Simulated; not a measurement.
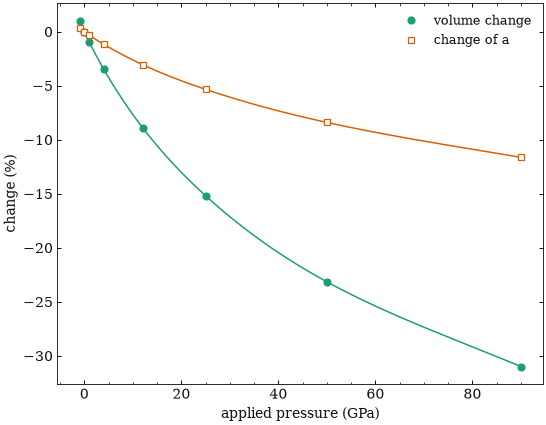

Method: volume, enthalpy and cell of a crystal along a series of hydrostatic pressures at zero temperature, keeping its symmetry; changes are against the given cell; the k mesh follows the cell and the gap; plane waves with PAW datasets, Γ-centred k mesh. Level: r2SCAN, no spin polarisation.

- wave cutoff: 500 eV
- occupations: Gaussian
- k mesh at zero pressure: 10×10×10
- smearing width at zero pressure: 0.1 eV

Cell as given: a = 4.920 Å, b = 4.920 Å, c = 4.920 Å, α = 60.00°, β = 60.00°, γ = 60.00°; 6 atoms.

**Figure.** Volume change and change of a against applied pressure for MgCu₂, space group Fd-3m (No. 227).

The change of b equals the change of a; the change of c equals the change of a.

The volume change falls from 1.01 % at applied pressure −1 GPa to −30.99 % at 90 GPa. The change of a falls from 0.34 % at applied pressure −1 GPa to −11.63 % at 90 GPa. The solid is metallic at every point.

Note: far from the equilibrium volume.

Timing: 8 timed runs behind this (inputs of 6 atoms) needed 64 s to 2.2 min of wall time each (median 1.8 min), on one thread of Arm Neoverse V1 or Arm Neoverse V2. Of these: r2SCAN cell relaxation, 2.1 min. The hosts were shared, and the program was a development build.
